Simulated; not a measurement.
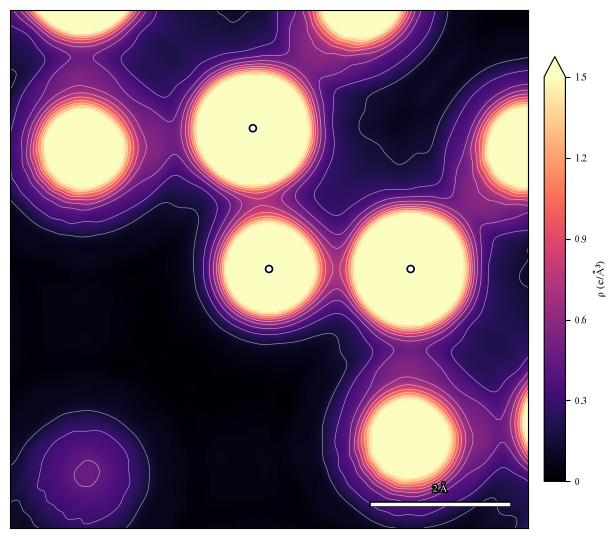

A point defect in WSe2, in a 54-site supercell (relaxed): valence pseudo-density, on a plane through the defect site (centre) and two of its neighbours; periodic copies of the defect may show near the edges. Circles mark nuclei.

Host space group P6_3/mmc; k mesh 3×3×1, Gaussian smearing of 0.05 eV; spin-polarised. The defect started at one place with small seeded moments; other sites and spin states weren't tried.

Method: DFT PBE, scalar-relativistic, plane waves, PAW.

Question: Which defect is it: O on a selenium site, a selenium vacancy or interstitial H?

Answer: O on a selenium site: the site holds an atom whose density differs from that of its host twins. Counted by group, the number of valence electrons is unchanged (the map also holds the semicore shells that the PAW files keep).

Time and hardware: 3 timed runs behind this (inputs of 54 atoms) needed 19 s to 12 min of wall time each, on 8 threads of Intel Xeon Platinum 8259CL (Skylake/Cascade Lake). The machines were shared, and the program was a development build.
